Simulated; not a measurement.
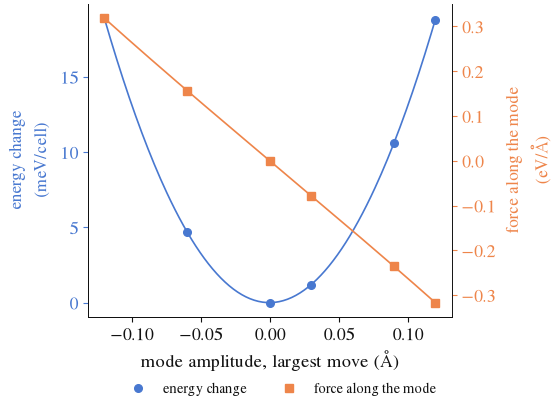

The picture above shows the energy change and force along the mode against mode amplitude for InGaP₂, space group R3m (No. 160).

The given structure:
```yaml
crystal:
  lattice:
    - [2.02737, 1.17050, 6.63434]
    - [-2.02737, 1.17050, 6.63434]
    - [0.00000, -2.34101, 6.63434]
  atoms:
    - { symbol: In, position: [0.50025, 0.50025, 0.50025] }
    - { symbol: Ga, position: [0.00022, 0.00022, 0.00022] }
    - { symbol: P, position: [0.11958, 0.11958, 0.11958] }
    - { symbol: P, position: [0.62996, 0.62996, 0.62996] }
```

Displacement pattern for amplitude 1 (x, y, z for each atom, in the order of the cell):
```tsv
atom	x	y	z
In1	-0.49	-0.49	0.00
Ga2	0.71	0.71	0.00
P3	-0.40	-0.40	0.00
P4	0.64	0.64	0.00
```

Computed with an electronic-structure code: a normal mode of the cell frozen into a crystal at growing amplitude, by plane-wave density functional theory with PAW datasets, free energies less that of the undisturbed cell; scalar-relativistic. Level: PBEsol, no spin polarisation.

wave cutoff 420 eV; k mesh 12×12×12; occupations Gaussian; smearing width 0.05 eV; k shift (0, 0, 0) (mesh steps); start as given.

Does the undistorted structure sit at the bottom of the curve?

Yes: the energy rises on both sides of the starting structure, which is therefore a minimum along this path.

Read off the course of the force along the mode.

It falls from 0.3186 eV/Å at mode amplitude −0.12 Å to −0.3168 eV/Å at 0.12 Å, and changes sign near 0.00 Å.

Limits of the calculation: reference crystal is not relaxed.

Run times: 6 of the runs behind this (PBEsol single point; inputs of 4 atoms) needed 10 s to 4 min of wall time each (median 3.3 min), on 2 threads of Intel Xeon 6975P-C (Granite Rapids) or Intel Xeon at 2.5 GHz (Skylake/Cascade Lake). Launch command: `dft run input.yaml --threads 2 --pin off --max-ram 5120MiB --backend cpu --events-out ev --progress --plain --runs-dir out`. The hosts were shared, so the times are rough. The program was a development build.
